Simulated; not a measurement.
```
Cd W O
1.0
     5.05312    0.00000    0.00607
     0.00000    5.93519    0.00000
    -0.12721    0.00000    5.11635
Cd W O
2 2 8
Direct
  0.50000 0.68694 0.25000
  0.50000 0.31306 0.75000
  0.00000 0.17308 0.25000
  0.00000 0.82692 0.75000
  0.19684 0.09830 0.94443
  0.80316 0.09830 0.55557
  0.80316 0.90170 0.05557
  0.19684 0.90170 0.44443
  0.24404 0.36242 0.38486
  0.75596 0.36242 0.11514
  0.75596 0.63758 0.61514
  0.24404 0.63758 0.88486
```

Space group P2/c; Hubbard U of 2.76 eV on W d and 6.4 eV on O p only; the program warned that no starting moments were given; spin-polarised, but the moments vanished.

These are results of DFT, PAW plane waves, PBE+U, not measurements.

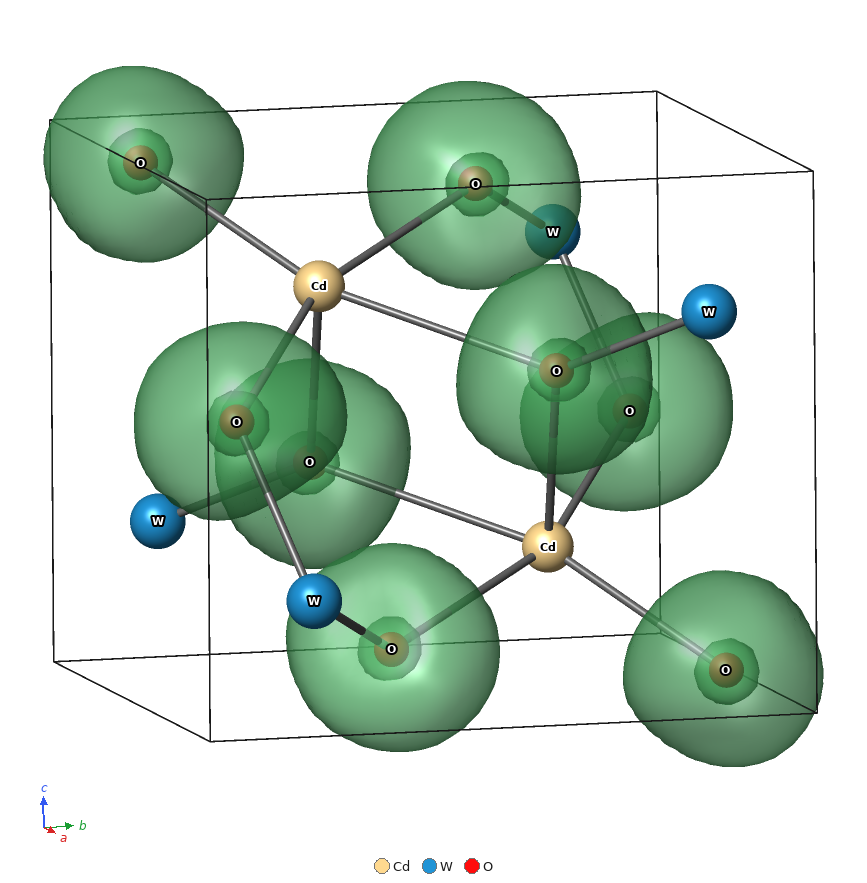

CdWO₄. Isosurface of the ELF at 0.6 (green), seen slightly off an axis. Only the valence region is drawn (cores and ρ < 0.01 e/Å³ removed). Sticks mark near contacts.

Core electrons are frozen (PAW), and the valence fields are smoothed inside the atomic spheres.

> Identify the bonds, lone pairs and shells in this picture.

The surface consists of eight regions wrapped around O (the valence shell of each), counted in one cell of 12 atoms. Regions shared between cells count once. Along the contacts the grid gives the following. W–O (1.79 Å): the ELF peaks at about 0.80 in the valence shell of O, 0.5 Å from its nucleus, and drops to about 0.30 between the two atoms. Cd–O (2.24 Å): the ELF peaks at about 0.85 in the valence shell of O, 0.6 Å from its nucleus, and drops to about 0.10 between the two atoms: no shared electron pair shows on this line.

Time and hardware: the run behind this (12 atoms in its input) took 1.8 min (wall time) on 2 threads (processor not recorded). Launch command: `dft run input.yaml --threads 2 --pin off --max-ram 4096MiB --backend cpu --events-out ev --progress --plain --runs-dir out`. The program was a development build.
